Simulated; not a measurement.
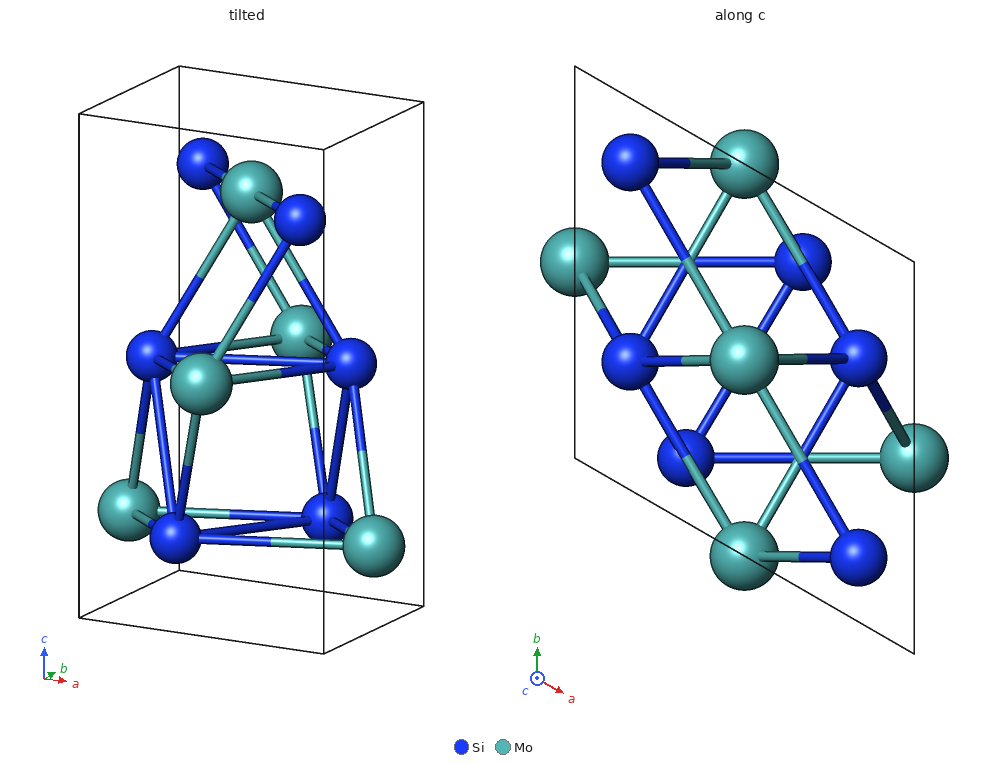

Ball-and-stick drawing of the structure, looking slightly off an axis and along the c axis. The simulation cell is drawn as a box.

The program read this input:
```yaml
crystal:
  lattice:
    - [4.5766525035, 0.0, 0.0]
    - [-2.2883262518, 3.9634973323, 0.0]
    - [0.0, 0.0, 6.5691581643]
  atoms:
    - { symbol: Si, position: [0.1638730994, 0.8361269006, 0.8333333333] }
    - { symbol: Si, position: [0.3277461989, 0.1638730994, 0.1666666667] }
    - { symbol: Si, position: [0.8361269006, 0.6722538011, 0.5] }
    - { symbol: Si, position: [0.8361269006, 0.1638730994, 0.8333333333] }
    - { symbol: Si, position: [0.6722538011, 0.8361269006, 0.1666666667] }
    - { symbol: Si, position: [0.1638730994, 0.3277461989, 0.5] }
    - { symbol: Mo, position: [0.5, 0.0, 0.5] }
    - { symbol: Mo, position: [0.0, 0.5, 0.1666666667] }
    - { symbol: Mo, position: [0.5, 0.5, 0.8333333333] }
kpoints:
  mp_grid: { grid: [12, 12, 4] }
  band_path:
    path:
      - [0.0, 0.0, 0.0]
      - [0.5, 0.0, 0.0]
      - [0.3333333333, 0.3333333333, 0.0]
      - [0.0, 0.0, 0.5]
      - [0.5, 0.0, 0.5]
      - [0.3333333333, 0.3333333333, 0.5]
    npoints: 1
hamiltonian:
  xc: r2scan
  dispersion: rvv10
scf:
  occupations: { method: fermi_dirac, width: 0.03 }
  n_extra_bands: 6
output:
  forces: true
  stress: true
  eigenvalues: true
  write_density: true
  write_potential: true
  elf: true
  volumetric_format: npy
```
Run as:
```sh
dft run input.yaml --threads 2 --pin off --max-ram 29491MiB --backend cpu --events-out ev --progress --plain --runs-dir out
```

Results below were computed with DFT, r2SCAN+rVV10, plane waves, PAW; the settings were a kinetic-energy cutoff of 500 eV, a 12×12×4 mesh of k-points, Fermi-Dirac smearing of 0.03 eV, no spin polarisation.

> Metal or not?

A semiconductor at this level, with a gap of 0.15 eV, indirect; the smallest direct gap is 0.70 eV.

> Would the cell expand or shrink if it could?

The computed pressure is 0.0 GPa, close to zero.

The structure was taken from a structure listed in the Materials Project. Earlier steps of the study may have refined or changed the cell and positions. It went into a calculation with the program.

The r2SCAN+rVV10 single point behind this (9 atoms in its input) took 31 s (wall time) on 2 threads of AMD EPYC 7R13 (Zen 3), with a peak memory of 0.85 GiB. The host was shared, so the time is rough. The program was a development build.
